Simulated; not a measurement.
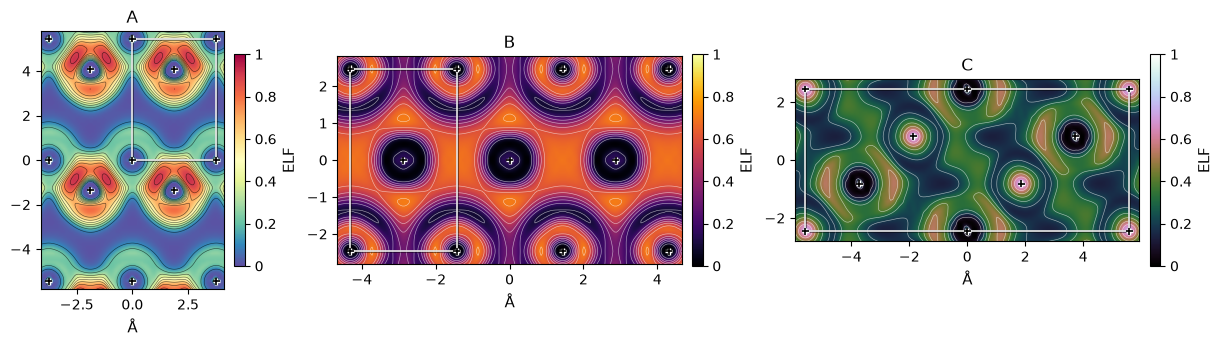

The electron localisation function of 3 systems, each on a plane through atoms (crosses mark nuclei in the plane).

Method: DFT r2SCAN, scalar-relativistic, plane waves, PAW.

System 1: GaP, the (010) plane of the conventional cell. Space group Imm2; changed on purpose from its base cell (strain +0.0450 x Voigt [0, 0, 0, 1, 0, 0], atoms carried along); not relaxed (largest force 0.3 eV/Å).

System 2: TiAl, the (101) plane of the conventional cell. Space group Pmmm; changed on purpose from its base cell (strain +0.0125 x Voigt [1, -1, 0, 0, 0, 0], atoms carried along); computed without spin polarisation.

```xyz
2
Lattice="0.0000 -2.8018 0.0000 2.8728 0.0000 0.0000 0.0000 0.0000 4.0591" Properties=species:S:1:pos:R:3 pbc="T T T"
Ti    0.0000    0.0000    0.0000
Al    1.4364   -1.4009    2.0295
```

System 3: NiGe, the (110) plane of the conventional cell. Space group R-3m; started from the CuPt (L1_1) prototype, which need not be the ambient phase; computed without spin polarisation.

```
Ni Ge
1.0
     2.00230   -2.00230    0.00000
     0.00000    2.00230   -2.00230
     6.45297    6.45297    6.45297
Ni Ge
3 3
Direct
  0.00000 0.00000 0.00000
  0.66667 0.33333 0.33333
  0.33333 0.66667 0.66667
  0.33333 0.66667 0.16667
  0.00000 0.00000 0.50000
  0.66667 0.33333 0.83333
```

Q: Which map belongs to which system?

A: Panel A is system 1, GaP: the plane holds Ga and P. Ga–P (2.32 Å): the ELF peaks at about 0.90 in the valence shell of P, 0.9 Å from its nucleus, and is about 0.80 at the midpoint. Panel B is system 2, TiAl: the plane holds Ti and Al. Ti–Al (2.85 Å): the ELF is about 0.40 at the midpoint. Panel C is system 3, NiGe: the plane holds Ni and Ge. Ni–Ge (2.48 Å): the ELF is about 0.40 at the midpoint.

Cost: 3 timed runs behind this (r2SCAN single point; inputs of 2 atoms) took 24 to 77 s of wall time each, on one thread of Intel Xeon Platinum 8259CL (Skylake/Cascade Lake) or Intel Xeon at 2.5 GHz (Skylake/Cascade Lake). Launch command: `dft run input.yaml --threads 1 --pin off --max-ram 2560MiB --backend cpu --events-out ev --progress --plain --runs-dir out`. The hosts were shared, so the times are rough. The program was a development build.
